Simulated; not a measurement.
**Single-point calculation of ZnS (part 1 of 2)**

System: ZnS (slab, 20 atoms in the cell).
Method: DFT PBEsol, scalar-relativistic, plane waves, PAW, no spin polarisation.

The structure derives from an entry of the Crystallography Open Database. It belongs to a series of runs on one base structure; here: (2 1 0) slab cut from the bulk. Figures and captions count atoms from 1; the log counts them from 0 in places.

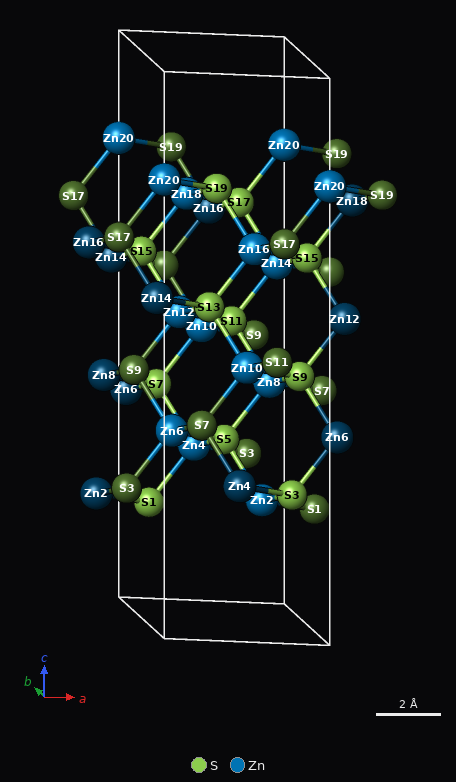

Fig. 1: The structure as given in the input (ball-and-stick view of the cell of the calculation, with the vacuum cut short, seen slightly off an axis; neighbours outside the cell are drawn fainter; atoms are numbered from 1 in the order of the input). An atom can appear more than once, as a periodic image.

Key numbers

- outcome: converged
- electrons treated: 180
- free energy: −41667.9216 eV
- work function, top face: 4.02 eV
- work function, bottom face: 6.22 eV
- Fermi energy: 0.263 eV
- gap on the k-point mesh: none (metallic)
- work function (upper face): 4.02 eV
- largest force (length of the vector): 1.785 eV/Å
- hardware: 2 threads of Intel Xeon (Granite Rapids), 32 GiB of memory available, shared host
- wall time: 95 s (CPU time 3.1 min)
- peak memory: 2 GiB

Warnings of the run: the exchange-correlation potential is rough where the density is thin.

Input
```yaml
crystal:
  lattice:
    - [5.3565181502, 0.0, 0.0]
    - [-2.6782590751, 5.9887693533, 0.0]
    - [0.0, 0.0, 26.3786617712]
  atoms:
    - { symbol: S, position: [0.1, 0.7, 0.2843207159] }
    - { symbol: Zn, position: [0.7, 0.4, 0.3070237985] }
    - { symbol: S, position: [0.8, 0.1, 0.329726881] }
    - { symbol: Zn, position: [0.4, 0.8, 0.3524299635] }
    - { symbol: S, position: [0.5, 0.5, 0.3751330461] }
    - { symbol: Zn, position: [0.1, 0.2, 0.3978361286] }
    - { symbol: S, position: [0.2, 0.9, 0.4205392111] }
    - { symbol: Zn, position: [0.8, 0.6, 0.4432422937] }
    - { symbol: S, position: [0.9, 0.3, 0.4659453762] }
    - { symbol: Zn, position: [0.5, 0.0, 0.4886484587] }
    - { symbol: S, position: [0.6, 0.7, 0.5113515413] }
    - { symbol: Zn, position: [0.2, 0.4, 0.5340546238] }
    - { symbol: S, position: [0.3, 0.1, 0.5567577063] }
    - { symbol: Zn, position: [0.9, 0.8, 0.5794607889] }
    - { symbol: S, position: [0.0, 0.5, 0.6021638714] }
    - { symbol: Zn, position: [0.6, 0.2, 0.6248669539] }
    - { symbol: S, position: [0.7, 0.9, 0.6475700365] }
    - { symbol: Zn, position: [0.3, 0.6, 0.670273119] }
    - { symbol: S, position: [0.4, 0.3, 0.6929762015] }
    - { symbol: Zn, position: [0.0, 0.0, 0.7156792841] }
basis:
  ecutwfc: 420
kpoints:
  mp_grid: { grid: [6, 5, 1] }
hamiltonian:
  xc: pbesol
scf:
  occupations: { method: gaussian, width: 0.05 }
output:
  forces: true
  stress: true
  eigenvalues: true
  write_density: true
  write_potential: true
  elf: true
  volumetric_format: npy
efield:
  axis: 3
  dipole_correction: true
  ramp_width: 0.04
```

Launched with:
```bash
dft run input.yaml --threads 2 --pin off --max-ram 5120MiB --backend cpu --events-out ev --progress --plain --runs-dir out
```

Output
```
Engine: dft, x86_64-unknown-linux-gnu
Pseudopotentials: kind: paw
Pseudopotential: S, paw, valence charge 6, recommended cutoff 420 eV (normal), S.paw
Pseudopotential: Zn, paw, valence charge 12, recommended cutoff 420 eV (normal), Zn.paw
Functional definition: PBEsol
  exchange = pbesol_x
  correlation = pbesol_c
Crystal: 20 atoms, lattice volume = 846.200 Å³
Basis set: ecut = 420 eV, 16441 PW (Γ), exchange–correlation on 72×90×360 points (8 copies of the dense FFT grid, shifted against one another)
Bands: 110, of which v1, the nominal top of the filled ones, is band 90 counted from 1 (89 counted from 0)
Symmetry: 1 space group operations
Space group: P1 (ITA 1), of the structure as read, at distance tolerance 9.5e-5 Å
k-points: 16 of 30 (time reversal used)
Non-local potential: S, projectors of the file, l = 0: 2, l = 1: 2, l = 2: 2
Non-local potential: Zn, projectors of the file, l = 0: 2, l = 1: 2, l = 2: 3, l = 3: 1
PAW form: soft (Blöchl's): semilocal exchange-correlation on the pseudo side does not see the compensation charge
PAW frozen core: S, regenerated for the run's functional, and the local potential with it (the file was generated under x = pbe(κ = 0.804, μ = 0.2195149727645171), c = pbe(β = 0.06672455060314922))
PAW frozen core: Zn, regenerated for the run's functional, and the local potential with it (the file was generated under x = pbe(κ = 0.804, μ = 0.2195149727645171), c = pbe(β = 0.06672455060314922))
PAW one-centre angular grid: S, 110 points (default); XC on 64 Gauss nodes
PAW one-centre angular grid: Zn, 590 points (default); XC on 64 Gauss nodes
Initial density: superposition of atomic densities (neutral atoms: chi_scale 0, normalization atom), corrected by the library's trained network
Initial wavefunctions: pseudopotential atomic-orbital guess
Functional: x = pbesol(κ = 0.804, μ = 0.12345679012345678), c = pbesol(β = 0.046)
SCF iter   1: F=—  HF=-41667.954765 eV  |F-HF|=—  |Δ(HF+E_count)|=         —  Δρ=3.79e-3  dr2=2.61e-1  ethr=1.77e-3  p=0.350 e·Å  D=7.49e-2 V/Å  ΔV_dip=-1.98 eV  dr2_dipole=7.41e-2  V_vac-E_F(+/−)=4.14/6.11 eV  ⟨swp⟩=7.9  Hψ=8435  notcnv=0  defer=181
efield: sawtooth ramp at fractional position 0.9800 (placed from the atoms, in the widest stretch of the axis that holds none; the zero of the levels goes with the place), width 0.0400; the density the first Hamiltonian is built on has a dipole p = 0.350 e·Å; the dipole correction subtracts the counter field D = 7.49e-2 V/Å, which shifts the + side's vacuum level by -1.98 eV against the − side's; the planar-averaged density in the ramp window peaks in size at 3.9e-5 e/Å³
preconditioner: auto → LDOS  [metal: Δε(μ)=0.001 eV  Ē_g=9.979 eV  σ=0.050 eV  W_gap=0.01  n_scr=136 (ndim 8)  ℏωp=17.1 eV  f_vac=0.496  D(μ)=23.69/eV (n_scr^D=162)  β→1.0]
SCF iter   2: F=—  HF=-41667.954199 eV  |F-HF|=—  |Δ(HF+E_count)|=   5.66e-4  Δρ=4.17e-3  dr2=5.38e-1  ethr=1.45e-4  p=0.378 e·Å  D=8.08e-2 V/Å  ΔV_dip=-2.13 eV  dr2_dipole=3.51e-1  V_vac-E_F(+/−)=4.05/6.18 eV  ⟨swp⟩=2.0  Hψ=3541  notcnv=0  defer=219
SCF iter   3: F=—  HF=-41667.924786 eV  |F-HF|=—  |Δ(HF+E_count)|=   2.94e-2  Δρ=2.08e-3  dr2=2.79e-1  ethr=1.45e-4  p=0.378 e·Å  D=8.08e-2 V/Å  ΔV_dip=-2.13 eV  dr2_dipole=1.95e-1  V_vac-E_F(+/−)=4.05/6.18 eV  ⟨swp⟩=2.0  Hψ=2464  notcnv=0  defer=219
SCF iter   4: F=—  HF=-41667.950855 eV  |F-HF|=—  |Δ(HF+E_count)|=   2.61e-2  Δρ=3.30e-3  dr2=7.38e-2  ethr=1.45e-4  p=0.383 e·Å  D=8.20e-2 V/Å  ΔV_dip=-2.16 eV  dr2_dipole=1.43e-2  V_vac-E_F(+/−)=4.04/6.20 eV  ⟨swp⟩=2.0  Hψ=2627  notcnv=0  defer=219
SCF iter   5: F=—  HF=-41667.926594 eV  |F-HF|=—  |Δ(HF+E_count)|=   2.43e-2  Δρ=1.40e-3  dr2=1.19e-2  ethr=4.10e-5  p=0.387 e·Å  D=8.27e-2 V/Å  ΔV_dip=-2.18 eV  dr2_dipole=3.48e-7  V_vac-E_F(+/−)=4.03/6.21 eV  ⟨swp⟩=2.0  Hψ=2783  notcnv=0  defer=218
SCF iter   6: F=—  HF=-41667.922108 eV  |F-HF|=—  |Δ(HF+E_count)|=   4.49e-3  Δρ=4.00e-4  dr2=3.51e-3  ethr=6.60e-6  p=0.388 e·Å  D=8.29e-2 V/Å  ΔV_dip=-2.19 eV  dr2_dipole=5.42e-4  V_vac-E_F(+/−)=4.02/6.21 eV  ⟨swp⟩=2.0  Hψ=2637  notcnv=0  defer=218
SCF iter   7: F=—  HF=-41667.922072 eV  |F-HF|=—  |Δ(HF+E_count)|=   3.67e-5  Δρ=3.76e-4  dr2=3.58e-3  ethr=1.95e-6  p=0.390 e·Å  D=8.33e-2 V/Å  ΔV_dip=-2.20 eV  dr2_dipole=1.49e-3  V_vac-E_F(+/−)=4.02/6.22 eV  ⟨swp⟩=2.0  Hψ=2070  notcnv=0  defer=218
SCF iter   8: F=—  HF=-41667.921832 eV  |F-HF|=—  |Δ(HF+E_count)|=   2.39e-4  Δρ=1.74e-4  dr2=7.56e-4  ethr=1.95e-6  p=0.392 e·Å  D=8.38e-2 V/Å  ΔV_dip=-2.21 eV  dr2_dipole=1.02e-4  V_vac-E_F(+/−)=4.01/6.23 eV  ⟨swp⟩=1.0  Hψ=1542  notcnv=0  defer=218
SCF iter   9: F=—  HF=-41667.921778 eV  |F-HF|=—  |Δ(HF+E_count)|=   5.41e-5  Δρ=1.11e-4  dr2=2.02e-4  ethr=4.20e-7  p=0.393 e·Å  D=8.39e-2 V/Å  ΔV_dip=-2.21 eV  dr2_dipole=1.76e-6  V_vac-E_F(+/−)=4.01/6.23 eV  ⟨swp⟩=2.0  Hψ=2702  notcnv=0  defer=218
SCF iter  10: F=—  HF=-41667.921776 eV  |F-HF|=—  |Δ(HF+E_count)|=   2.06e-6  Δρ=9.23e-5  dr2=1.23e-4  ethr=1.12e-7  p=0.392 e·Å  D=8.38e-2 V/Å  ΔV_dip=-2.21 eV  dr2_dipole=7.42e-8  V_vac-E_F(+/−)=4.01/6.22 eV  ⟨swp⟩=2.1  Hψ=2645  notcnv=0  defer=218
SCF iter  11: F=—  HF=-41667.921756 eV  |F-HF|=—  |Δ(HF+E_count)|=   2.00e-5  Δρ=4.23e-5  dr2=5.94e-5  ethr=6.82e-8  p=0.391 e·Å  D=8.36e-2 V/Å  ΔV_dip=-2.21 eV  dr2_dipole=1.41e-7  V_vac-E_F(+/−)=4.02/6.22 eV  ⟨swp⟩=2.1  Hψ=2159  notcnv=0  defer=218
SCF iter  12: F=—  HF=-41667.921630 eV  |F-HF|=—  |Δ(HF+E_count)|=   1.26e-4  Δρ=3.13e-5  dr2=3.59e-5  ethr=3.30e-8  p=0.390 e·Å  D=8.35e-2 V/Å  ΔV_dip=-2.20 eV  dr2_dipole=3.09e-6  V_vac-E_F(+/−)=4.02/6.22 eV  ⟨swp⟩=2.0  Hψ=1668  notcnv=0  defer=218
SCF iter  13: F=—  HF=-41667.921628 eV  |F-HF|=—  |Δ(HF+E_count)|=   2.71e-6  Δρ=2.37e-5  dr2=2.67e-5  ethr=1.99e-8  p=0.390 e·Å  D=8.34e-2 V/Å  ΔV_dip=-2.20 eV  dr2_dipole=7.46e-6  V_vac-E_F(+/−)=4.02/6.22 eV  ⟨swp⟩=2.6  Hψ=2700  notcnv=0  defer=218
SCF iter  14: F=—  HF=-41667.921627 eV  |F-HF|=—  |Δ(HF+E_count)|=   1.15e-6  Δρ=2.21e-5  dr2=1.61e-5  ethr=1.48e-8  p=0.390 e·Å  D=8.34e-2 V/Å  ΔV_dip=-2.20 eV  dr2_dipole=2.79e-6  V_vac-E_F(+/−)=4.02/6.22 eV  ⟨swp⟩=1.6  Hψ=1556  notcnv=0  defer=218
SCF iter  15: F=—  HF=-41667.921625 eV  |F-HF|=—  |Δ(HF+E_count)|=   1.35e-6  Δρ=1.70e-5  dr2=7.73e-6  ethr=8.95e-9  p=0.390 e·Å  D=8.34e-2 V/Å  ΔV_dip=-2.20 eV  dr2_dipole=5.62e-7  V_vac-E_F(+/−)=4.02/6.22 eV  ⟨swp⟩=2.0  Hψ=2103  notcnv=0  defer=218
SCF iter  16: F=—  HF=-41667.921625 eV  |F-HF|=—  |Δ(HF+E_count)|=   1.77e-7  Δρ=1.30e-5  dr2=4.21e-6  ethr=4.29e-9  p=0.390 e·Å  D=8.34e-2 V/Å  ΔV_dip=-2.20 eV  dr2_dipole=7.22e-8  V_vac-E_F(+/−)=4.02/6.22 eV  ⟨swp⟩=2.0  Hψ=1929  notcnv=0  defer=218
SCF iter  17: F=—  HF=-41667.921625 eV  |F-HF|=—  |Δ(HF+E_count)|=   1.88e-7  Δρ=1.03e-5  dr2=1.93e-6  ethr=2.34e-9  p=0.390 e·Å  D=8.34e-2 V/Å  ΔV_dip=-2.20 eV  dr2_dipole=4.17e-7  V_vac-E_F(+/−)=4.02/6.22 eV  ⟨swp⟩=2.0  Hψ=2770  notcnv=0  defer=218
SCF iter  18: F=—  HF=-41667.921624 eV  |F-HF|=—  |Δ(HF+E_count)|=   3.47e-7  Δρ=5.50e-6  dr2=8.06e-7  ethr=1.07e-9  p=0.390 e·Å  D=8.34e-2 V/Å  ΔV_dip=-2.20 eV  dr2_dipole=1.92e-7  V_vac-E_F(+/−)=4.02/6.22 eV  ⟨swp⟩=2.4  Hψ=2680  notcnv=0  defer=218
SCF iter  19: F=—  HF=-41667.921625 eV  |F-HF|=—  |Δ(HF+E_count)|=   1.52e-7  Δρ=3.91e-6  dr2=3.89e-7  ethr=4.48e-10  p=0.390 e·Å  D=8.34e-2 V/Å  ΔV_dip=-2.20 eV  dr2_dipole=1.35e-7  V_vac-E_F(+/−)=4.02/6.22 eV  ⟨swp⟩=2.1  Hψ=1765  notcnv=0  defer=218
SCF iter  20: F=—  HF=-41667.921625 eV  |F-HF|=—  |Δ(HF+E_count)|=   3.91e-9  Δρ=2.80e-6  dr2=1.29e-7  ethr=2.16e-10  p=0.390 e·Å  D=8.34e-2 V/Å  ΔV_dip=-2.20 eV  dr2_dipole=2.14e-8  V_vac-E_F(+/−)=4.02/6.22 eV  ⟨swp⟩=2.4  Hψ=3046  notcnv=0  defer=218
SCF iter  21: F=-41667.921625 eV  HF=-41667.921625 eV  |F-HF|=7.79e-9  |Δ(HF+E_count)|=   2.43e-8  Δρ=1.42e-6  dr2=4.22e-8  ethr=5.56e-11  p=0.390 e·Å  D=8.34e-2 V/Å  ΔV_dip=-2.20 eV  dr2_dipole=2.05e-10  V_vac-E_F(+/−)=4.02/6.22 eV  ⟨swp⟩=23.9  Hψ=16281  notcnv=0
SCF 1 converged in 21 iterations: F = -41667.921625 eV  dr2 = 4.22e-8
  greatest PAW one-centre occupation: 0.986 electrons in one spin orbital (limit 2), on the Zn atom at site 19 (counted from 0), in its partial waves of l = 2
```

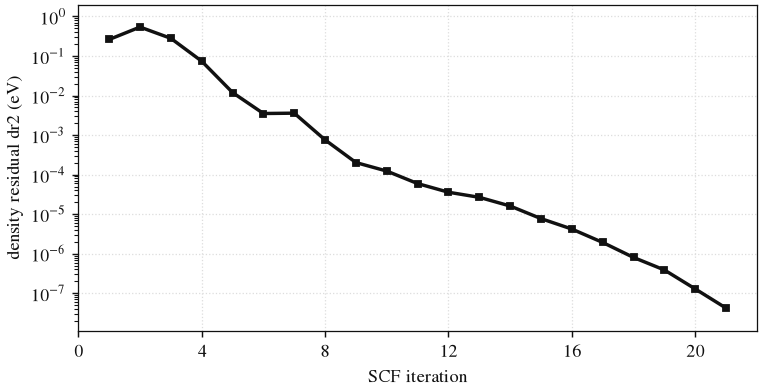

Fig. 2: Convergence of the self-consistent field: density residual dr2 against the SCF iteration. The residual comes down, with one marked jump up, by a factor of about 2, at step 2.

```
WARN: The output density's exchange-correlation potential varies sharply where the density is thin. Do not read a vacuum level from v_tot or v_xc, or from such a field of the output density. On a cell that repeats whose density bears no net charge and no dipole along the vacuum's axis use v_es (v_loc + v_h of the components); under efield.dipole_correction with no amplitude use v_es + v_field, which holds any external_charges[].barrier, or the levels of the report's work_function block, which leave it out; under a non-zero efield.amplitude the vacuum is tilted and has no level; on a cell that repeats and bears such a dipole with no correction it is tilted too, and efield.dipole_correction with no amplitude gives each side of its ramp a level where efield: is served; in a cell that repeats whose density bears a net charge (total_charge, or a fill off its count) it is curved and has none; of a slab under crystal.periodic whose density bears no net charge use v_es, which has a level on each side, short of where the two are joined; of another it falls or rises all the way out and has none; of a slab beside external_charges read slab_vacuum_level instead, which it has where they leave it neutral. The grid or the basis barely resolves most such structure, and the values can differ between equally converged runs; as a rule a tighter scf.convergence.dr2_threshold does not remove it. Where the density itself ripples (under the LDA too) a higher basis.ecutwfc lessens it. The files hold the spikes' plane waves up to the density's cutoff. Files: v_tot_of_output_density and the like, and their columns of v_z.tsv (output.write_potential); v_xc_of_output_density and the like, and their columns of v_comp_z.tsv (output.write_potential_components). Measured: with its Gaussian average of σ = 0.25 Å subtracted twice, the exchange-correlation potential is over 0.1 eV at 65 of the grid points where the equally averaged density (valence and model cores) is under 1e-3 e/Å³, and 0.253 eV at the most among them, at an averaged density of 9.7e-4 e/Å³. The input density's (outcome.potential() and, of a run that writes arrays, v_tot and v_xc) is over 0.1 eV, so measured, at 67 points of its own thin density, 0.253 eV at the most. See output.write_potential in the manual, Limitations
SCF converged after 21 iterations
Free energy (F): -41667.921625 eV
Harris-Foulkes:  -41667.921625 eV  (|F-HF|=7.79e-9)
Internal energy: -41667.894922 eV  (E = F + TS)
E sigma→0 (E₀):  -41667.908273 eV
Entropy (-TS):   -0.026703 eV (-1.335 meV/atom)
Fermi energy:    0.263235 eV
Dipole field:    D = 0.083383 V/Å  (p = 0.389934 e·Å, saw-weighted, corrected)
Work function:   Φ+ = 4.0216 eV   Φ− = 6.2211 eV
Levels:          The Fermi level and band energies are counted from a zero that moves with the ramp; work functions are not
```
